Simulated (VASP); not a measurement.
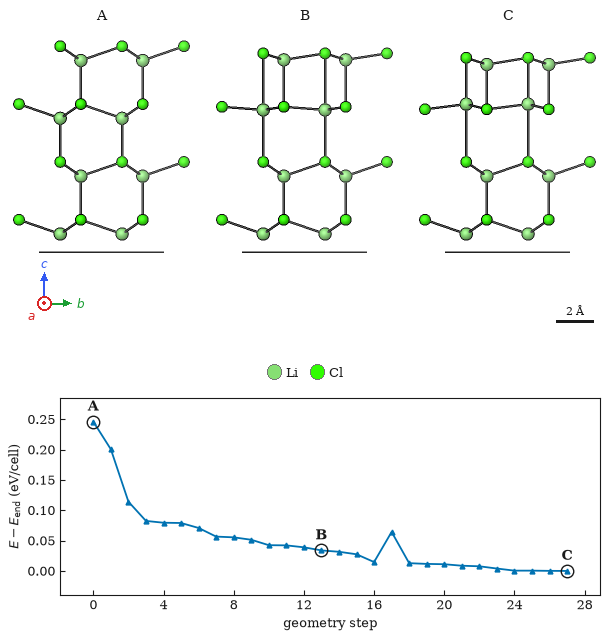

Frames of a relaxation of a slab of composition LiCl, marked on the history of the run. A ball-and-stick model of the 2 × 2 repeat of the cell, outlined in the plane, without the vacuum, seen along the a axis.

The run lets the atoms move in a fixed cell. 4 atoms are held fixed.

Level of theory: Kohn-Sham DFT of a periodic cell, PBE with D3, VASP PAW PBE potentials, recommended (VASP 6.6.1).

Input file:
```
SYSTEM = LiCl
  PREC = Accurate
  ENCUT = 520
  EDIFF = 1E-7
  ISMEAR = 0
  SIGMA = 0.05
  LREAL = .False.
  LASPH = .True.
  NELM = 80
  ALGO = Normal
  ISIF = 2
  LWAVE = .False.
  LCHARG = .False.
  LDIPOL = .True.
  IDIPOL = 3
  DIPOL = 0.5 0.5 0.500
  GGA = PE
  IVDW = 11
  IBRION = 2
  NSW = 40
  EDIFFG = -0.02
```

Launched with:
```bash
cat potpaw_PBE.64/Li_sv/POTCAR potpaw_PBE.64/Cl/POTCAR > POTCAR
mpirun -np 1 vasp_std > vasp.out
```

### Describe the path.

Over 27 geometry steps the energy falls by 0.246 eV per cell of the calculation. The largest force component goes from 0.61 to 1.2 eV/Å. The largest move is that of a Li atom, 0.78 Å along the normal (+c). Largest moves by element: Li 0.78 Å, Cl 0.63 Å. The cell stays as it was. Among the contacts that change: Cl–Li 3.960 → 2.548 Å, Cl–Li 2.397 → 3.177 Å, Cl–Li 2.397 → 2.284 Å, Cl–Li 2.397 → 2.462 Å. New near contacts form, among them: Cl–Li (3.96 → 2.55 Å). Among the angles between lasting bonds that change: Li–Cl–Li 109.0° → 82.8°, Cl–Li–Cl 109.0° → 99.3°, Cl–Li–Cl 109.9° → 118.5°. It ran on 1 thread of Intel(R) Xeon(R) Platinum 8559C (Emerald Rapids) (shared host). From step 0 to 13: a Li atom moves most (0.46 Å), energy −0.212 eV per cell of the calculation. From step 13 to 27: a Li atom moves most (0.32 Å), energy −33.8 meV per cell of the calculation.

```json
{"step": "0", "E − E(0), meV/atom": "0.00", "largest force component, eV/Å": "0.6091"}
{"step": "1", "E − E(0), meV/atom": "-5.71", "largest force component, eV/Å": "0.6542"}
{"step": "2", "E − E(0), meV/atom": "-16.49", "largest force component, eV/Å": "0.7890"}
{"step": "3", "E − E(0), meV/atom": "-20.45", "largest force component, eV/Å": "1.0368"}
{"step": "4", "E − E(0), meV/atom": "-20.83", "largest force component, eV/Å": "0.9972"}
{"step": "5", "E − E(0), meV/atom": "-20.88", "largest force component, eV/Å": "0.9742"}
{"step": "6", "E − E(0), meV/atom": "-21.90", "largest force component, eV/Å": "0.9788"}
{"step": "7", "E − E(0), meV/atom": "-23.68", "largest force component, eV/Å": "0.9873"}
{"step": "8", "E − E(0), meV/atom": "-23.83", "largest force component, eV/Å": "0.9893"}
{"step": "9", "E − E(0), meV/atom": "-24.33", "largest force component, eV/Å": "0.9924"}
{"step": "10", "E − E(0), meV/atom": "-25.45", "largest force component, eV/Å": "1.0021"}
{"step": "11", "E − E(0), meV/atom": "-25.49", "largest force component, eV/Å": "1.0223"}
{"step": "12", "E − E(0), meV/atom": "-25.89", "largest force component, eV/Å": "1.0109"}
{"step": "13", "E − E(0), meV/atom": "-26.53", "largest force component, eV/Å": "1.0472"}
{"step": "14", "E − E(0), meV/atom": "-26.81", "largest force component, eV/Å": "1.0845"}
{"step": "15", "E − E(0), meV/atom": "-27.32", "largest force component, eV/Å": "1.1106"}
{"step": "16", "E − E(0), meV/atom": "-28.92", "largest force component, eV/Å": "1.1791"}
{"step": "17", "E − E(0), meV/atom": "-22.72", "largest force component, eV/Å": "1.2670"}
{"step": "18", "E − E(0), meV/atom": "-29.16", "largest force component, eV/Å": "1.1906"}
{"step": "19", "E − E(0), meV/atom": "-29.31", "largest force component, eV/Å": "1.2225"}
{"step": "20", "E − E(0), meV/atom": "-29.37", "largest force component, eV/Å": "1.2090"}
{"step": "21", "E − E(0), meV/atom": "-29.68", "largest force component, eV/Å": "1.2189"}
{"step": "22", "E − E(0), meV/atom": "-29.80", "largest force component, eV/Å": "1.2284"}
{"step": "23", "E − E(0), meV/atom": "-30.26", "largest force component, eV/Å": "1.2262"}
{"step": "24", "E − E(0), meV/atom": "-30.69", "largest force component, eV/Å": "1.2214"}
{"step": "25", "E − E(0), meV/atom": "-30.70", "largest force component, eV/Å": "1.2216"}
{"step": "26", "E − E(0), meV/atom": "-30.74", "largest force component, eV/Å": "1.2214"}
{"step": "27", "E − E(0), meV/atom": "-30.76", "largest force component, eV/Å": "1.2212"}
```

Timing: the PBE+D3 relaxation behind this (8 atoms in its input) needed 56 min (wall time) on one MPI rank of Intel Xeon Platinum 8559C (Emerald Rapids). The machine was shared, so the time is rough.
